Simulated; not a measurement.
## Two runs on SiO$_{2}$

System: SiO$_{2}$ (Pbcn, 12 atoms in the cell).
Method of run 1: DFT, PBE, plane waves, PAW, no spin polarisation.

The structure derives from a Materials Project entry. Text and figures count atoms from 1; the logs count them from 0 in places.

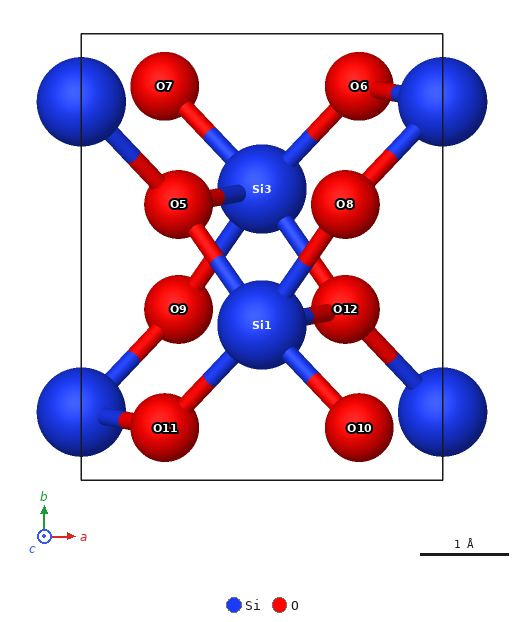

**Figure 1.** The input geometry (ball-and-stick view of the cell of the calculation, along the c axis; atoms are numbered from 1 in the order of the input). An atom can appear more than once, as a periodic image.

### Input file, run 1
```yaml
crystal:
  lattice:
    - [4.114123, 0.0, 0.0]
    - [0.0, 5.081248, 0.0]
    - [0.0, 0.0, 4.527163]
  atoms:
    - { symbol: Si, position: [0.5, 0.347689, 0.75] }
    - { symbol: Si, position: [0.0, 0.152311, 0.25] }
    - { symbol: Si, position: [0.5, 0.652311, 0.25] }
    - { symbol: Si, position: [0.0, 0.847689, 0.75] }
    - { symbol: O, position: [0.269101, 0.617578, 0.579969] }
    - { symbol: O, position: [0.769101, 0.882422, 0.420031] }
    - { symbol: O, position: [0.230899, 0.882422, 0.079969] }
    - { symbol: O, position: [0.730899, 0.617578, 0.920031] }
    - { symbol: O, position: [0.269101, 0.382422, 0.079969] }
    - { symbol: O, position: [0.769101, 0.117578, 0.920031] }
    - { symbol: O, position: [0.230899, 0.117578, 0.579969] }
    - { symbol: O, position: [0.730899, 0.382422, 0.420031] }
basis:
  ecutwfc: 420
kpoints:
  mp_grid: { grid: [6, 6, 6], shift: [0.5, 0.5, 0.5] }
hamiltonian:
  xc: pbe
scf:
  occupations: { method: gaussian, width: 0.02 }
  mixing: { algorithm: msr1, beta: 0.1, ndim: 2 }
output:
  forces: true
  eigenvalues: true
  stress: true
relax:
  adjacent_minimum: "off"
  f_tol: 0.005
  max_steps: 80
  cell: { stress_tol: 0.05 }
```

Launched with:
```bash
dft run input.yaml --threads 2 --pin off --max-ram 5120MiB --backend cpu --events-out ev --progress --plain --runs-dir out
```

Hardware: 2 threads of Arm Neoverse V2, 24 GiB of memory available, shared host.

### Output, shortened to warnings, some set-up lines, iterations and results (run 1)
```
Basis set: ecut = 420 eV, 1867 PW (Γ), exchange–correlation on 60×72×64 points (8 copies of the dense FFT grid, shifted against one another)
Symmetry: 8 space group operations
k-points: 27 of 216
Initial density: superposition of atomic densities (neutral atoms: chi_scale 0, normalization atom), corrected by the library's trained network
[...]
SCF iter   1: F=—  HF=-7093.340372 eV  |F-HF|=—  |Δ(HF+E_count)|=         —  Δρ=2.63e-3  dr2=1.97e-3  ethr=1.77e-3  ⟨swp⟩=8.7  Hψ=6609  notcnv=0  defer=31
SCF iter   2: F=—  HF=-7093.338375 eV  |F-HF|=—  |Δ(HF+E_count)|=   2.00e-3  Δρ=2.40e-3  dr2=1.77e-3  ethr=3.08e-6  ⟨swp⟩=2.0  Hψ=2009  notcnv=0  defer=164
SCF iter   3: F=—  HF=-7093.339709 eV  |F-HF|=—  |Δ(HF+E_count)|=   1.33e-3  Δρ=6.24e-4  dr2=1.72e-4  ethr=2.76e-6  ⟨swp⟩=2.0  Hψ=1776  notcnv=0  defer=164
SCF iter   4: F=—  HF=-7093.339720 eV  |F-HF|=—  |Δ(HF+E_count)|=   1.16e-5  Δρ=2.98e-4  dr2=3.67e-5  ethr=2.69e-7  ⟨swp⟩=2.8  Hψ=1911  notcnv=0  defer=164
SCF iter   5: F=—  HF=-7093.339804 eV  |F-HF|=—  |Δ(HF+E_count)|=   8.35e-5  Δρ=8.33e-5  dr2=3.68e-6  ethr=5.74e-8  ⟨swp⟩=2.8  Hψ=2017  notcnv=0  defer=164
[... 24 lines ...]
SCF iter   3: F=—  HF=-7093.340009 eV  |F-HF|=—  |Δ(HF+E_count)|=  6.72e-10  Δρ=2.24e-6  dr2=1.12e-9  ethr=2.55e-12  ⟨swp⟩=1.0  Hψ=1188  notcnv=0
SCF iter   4: F=—  HF=-7093.340009 eV  |F-HF|=—  |Δ(HF+E_count)|=   1.73e-9  Δρ=5.75e-7  dr2=1.85e-10  ethr=1.76e-12  ⟨swp⟩=2.2  Hψ=1903  notcnv=0
SCF iter   5: F=-7093.340009 eV  HF=-7093.340009 eV  |F-HF|=2.46e-11  |Δ(HF+E_count)|=  7.55e-11  Δρ=2.38e-7  dr2=3.37e-11  ethr=1.00e-12  ⟨swp⟩=6.1  Hψ=4403  notcnv=0
SCF 5 converged in 5 iterations: F = -7093.340009 eV  dr2 = 3.37e-11
relax step   5: F+E_penalty+E_count = -7093.34000851 eV  Δ(F+E_penalty+E_count) = -6.230e-5 eV  max|allowed force component| = 1.053e-3 eV/Å  Δτ_max = 0.0000 Å  P = -0.024 …
basis re-selected at this cell: Δ(F+E_penalty+E_count) = -6.230e-5 eV, ΔP = +0.001 GPa vs the last step (what re-selecting the basis moved, of the pressure what is left beyond the Pulay correction that the steps carried, after the strain that the cell walked since its last selection, with what the …
SCF converged after 5 iterations
Free energy (F): -7093.340009 eV
Harris-Foulkes:  -7093.340009 eV  (|F-HF|=2.46e-11)
Internal energy: -7093.340009 eV  (E = F + TS)
E sigma→0 (E₀):  -7093.340009 eV
Fermi energy:    12.697068 eV
--- Per-component energies (eV) ---
  E_band       = 131.104288
  E_kinetic    = 1621.386730
  E_local      = -2417.714547  (includes V_loc(G=0)·N_el)
  E_nonlocal   = 471.082835
  E_hartree    = 858.554614
  E_xc         = -822.071141
  E_vxc        = -956.922912  (∫ρ·V_xc dr)
  E_paw        = -3322.305956  (= ΣΔE_a)
  E_vpaw       = -303.857625  (= ΣTr[D̂ρ^β])
  E_aug_tail   = 0.020549  (compensation charges beyond the density's cutoff)
  E_ewald      = -3482.293093
  E_smearing   = -0.000000  (= −TS)
  E_closure    = -0.000000  (closes the sum)
  Σ components = -7093.340009   (vs F -7093.340009, Δ=0.00e0)
--- Forces (eV/Å), atoms counted from 1 ---
  atom   1  Si     0.00000000     0.00034061     0.00000000
  atom   2  Si     0.00000000    -0.00034061     0.00000000
  atom   3  Si     0.00000000    -0.00034061    -0.00000000
  atom   4  Si     0.00000000     0.00034061    -0.00000000
  atom   5  O      0.00105347    -0.00033551     0.00036043
  atom   6  O      0.00105347     0.00033551    -0.00036043
  atom   7  O     -0.00105347     0.00033551     0.00036043
  atom   8  O     -0.00105347    -0.00033551    -0.00036043
  atom   9  O      0.00105347     0.00033551     0.00036043
  atom  10  O      0.00105347    -0.00033551    -0.00036043
  atom  11  O     -0.00105347    -0.00033551     0.00036043
  atom  12  O     -0.00105347     0.00033551    -0.00036043
  max |Σ_I F_I| component: 3.47e-18 eV/Å
--- Stress (GPa, compression-positive) ---
       -0.030328       0.000000       0.000000
        0.000000      -0.012348      -0.000000
        0.000000      -0.000000      -0.030447
  P = ⅓ Tr σ = -0.0244 GPa (-0.244 kbar)
--- Relaxed structure (4 steps of the walk, 4 accepted, 1 SCFs on fresh bases) ---
[...]
```

For run 2 the input was changed thus:
```diff
-  mp_grid: { grid: [6, 6, 6], shift: [0.5, 0.5, 0.5] }
+  mp_grid: { grid: [6, 6, 6] }
-  mixing: { algorithm: msr1, beta: 0.1, ndim: 2 }
```

Predict how the results change.

The free energy of run 2 is 0.03 meV per atom higher, which comes mainly from the change of mesh; a solver setting shouldn't move a converged energy. The gap on the mesh goes from 5.77 to 5.28 eV. The SCF takes 21 iterations over all geometry steps against 24. The irreducible k-points go from 27 to 64. On the same kind of shared host run 2 took about 2.1 times as long.

### Output, shortened to warnings, some set-up lines, iterations and results (run 2)
```
Basis set: ecut = 420 eV, 1867 PW (Γ), exchange–correlation on 60×72×64 points (8 copies of the dense FFT grid, shifted against one another)
Symmetry: 8 space group operations
k-points: 64 of 216
Initial density: superposition of atomic densities (neutral atoms: chi_scale 0, normalization atom), corrected by the library's trained network
[...]
SCF iter   1: F=—  HF=-7093.339872 eV  |F-HF|=—  |Δ(HF+E_count)|=         —  Δρ=2.63e-3  dr2=1.96e-3  ethr=1.77e-3  ⟨swp⟩=8.5  Hψ=15380  notcnv=0  defer=58
SCF iter   2: F=—  HF=-7093.338965 eV  |F-HF|=—  |Δ(HF+E_count)|=   9.07e-4  Δρ=1.45e-3  dr2=7.13e-4  ethr=3.07e-6  ⟨swp⟩=2.3  Hψ=5323  notcnv=0  defer=391
SCF iter   3: F=—  HF=-7093.339498 eV  |F-HF|=—  |Δ(HF+E_count)|=   5.32e-4  Δρ=1.86e-4  dr2=1.90e-5  ethr=1.11e-6  ⟨swp⟩=2.2  Hψ=4453  notcnv=0  defer=391
SCF iter   4: F=—  HF=-7093.339566 eV  |F-HF|=—  |Δ(HF+E_count)|=   6.85e-5  Δρ=6.32e-5  dr2=1.84e-6  ethr=2.97e-8  ⟨swp⟩=2.0  Hψ=4165  notcnv=0  defer=391
SCF iter   5: F=—  HF=-7093.339567 eV  |F-HF|=—  |Δ(HF+E_count)|=   1.21e-6  Δρ=2.02e-5  dr2=2.48e-7  ethr=2.87e-9  ⟨swp⟩=2.0  Hψ=4016  notcnv=0  defer=391
[... 21 lines ...]
SCF iter   2: F=—  HF=-7093.339686 eV  |F-HF|=—  |Δ(HF+E_count)|=   6.86e-5  Δρ=2.09e-6  dr2=1.09e-9  ethr=9.04e-12  ⟨swp⟩=3.4  Hψ=6976  notcnv=0
SCF iter   3: F=—  HF=-7093.339686 eV  |F-HF|=—  |Δ(HF+E_count)|=   1.01e-9  Δρ=1.23e-6  dr2=4.14e-10  ethr=1.71e-12  ⟨swp⟩=1.0  Hψ=2816  notcnv=0
SCF iter   4: F=-7093.339686 eV  HF=-7093.339686 eV  |F-HF|=1.82e-12  |Δ(HF+E_count)|=  6.22e-10  Δρ=1.40e-7  dr2=1.05e-11  ethr=1.00e-12  ⟨swp⟩=4.3  Hψ=11832  notcnv=0
SCF 5 converged in 4 iterations: F = -7093.339686 eV  dr2 = 1.05e-11
relax step   5: F+E_penalty+E_count = -7093.33968618 eV  Δ(F+E_penalty+E_count) = +2.642e-5 eV  max|allowed force component| = 1.102e-3 eV/Å  Δτ_max = 0.0000 Å  P = -0.026 …
basis re-selected at this cell: Δ(F+E_penalty+E_count) = +2.642e-5 eV, ΔP = -0.000 GPa vs the last step (what re-selecting the basis moved, of the pressure what is left beyond the Pulay correction that the steps carried, after the strain that the cell walked since its last selection, with what the …
SCF converged after 4 iterations
Free energy (F): -7093.339686 eV
Harris-Foulkes:  -7093.339686 eV  (|F-HF|=1.82e-12)
Internal energy: -7093.339686 eV  (E = F + TS)
E sigma→0 (E₀):  -7093.339686 eV
Fermi energy:    12.586736 eV
--- Per-component energies (eV) ---
  E_band       = 131.109567
  E_kinetic    = 1621.396016
  E_local      = -2417.705507  (includes V_loc(G=0)·N_el)
  E_nonlocal   = 471.076955
  E_hartree    = 858.551976
  E_xc         = -822.073448
  E_vxc        = -956.925923  (∫ρ·V_xc dr)
  E_paw        = -3322.304626  (= ΣΔE_a)
  E_vpaw       = -303.856375  (= ΣTr[D̂ρ^β])
  E_aug_tail   = 0.020549  (compensation charges beyond the density's cutoff)
  E_ewald      = -3482.301600
  E_smearing   = -0.000000  (= −TS)
  E_closure    = -0.000000  (closes the sum)
  Σ components = -7093.339686   (vs F -7093.339686, Δ=0.00e0)
--- Forces (eV/Å), atoms counted from 1 ---
  atom   1  Si     0.00000000     0.00021041     0.00000000
  atom   2  Si     0.00000000    -0.00021041     0.00000000
  atom   3  Si    -0.00000000    -0.00021041     0.00000000
  atom   4  Si    -0.00000000     0.00021041    -0.00000000
  atom   5  O      0.00110186    -0.00036040     0.00036812
  atom   6  O      0.00110186     0.00036040    -0.00036812
  atom   7  O     -0.00110186     0.00036040     0.00036812
  atom   8  O     -0.00110186    -0.00036040    -0.00036812
  atom   9  O      0.00110186     0.00036040     0.00036812
  atom  10  O      0.00110186    -0.00036040    -0.00036812
  atom  11  O     -0.00110186    -0.00036040     0.00036812
  atom  12  O     -0.00110186     0.00036040    -0.00036812
  max |Σ_I F_I| component: 1.73e-18 eV/Å
--- Stress (GPa, compression-positive) ---
       -0.032074       0.000000       0.000000
        0.000000      -0.008094       0.000000
        0.000000       0.000000      -0.036442
  P = ⅓ Tr σ = -0.0255 GPa (-0.255 kbar)
--- Relaxed structure (4 steps of the walk, 4 accepted, 1 SCFs on fresh bases) ---
[...]
```

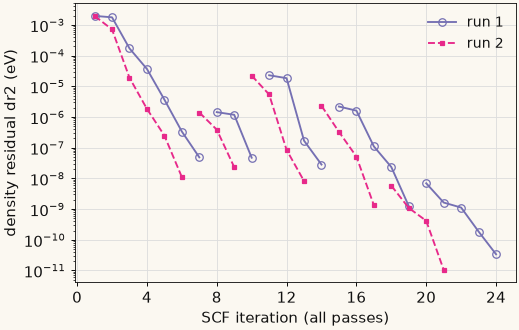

**Figure 2.** Convergence of the two runs: density residual dr2 against the SCF iteration. A break in a curve parts two SCF passes. Run 1 takes 24 iterations in all, and run 2 takes 21.

### The two runs side by side

| quantity | run 1 | run 2 |
| --- | --- | --- |
| outcome | converged | converged |
| free energy per atom (eV) | −591.1117 | −591.1116 |
| gap on the mesh (eV) | 5.77 | 5.28 |
| pressure (GPa) | −0.02 | −0.03 |
| largest force (eV/Å) | 0.001 | 0.001 |
| SCF iterations | 24 | 21 |
| irreducible k-points | 27 | 64 |
| wall time (shared host) | 17 s | 36 s |
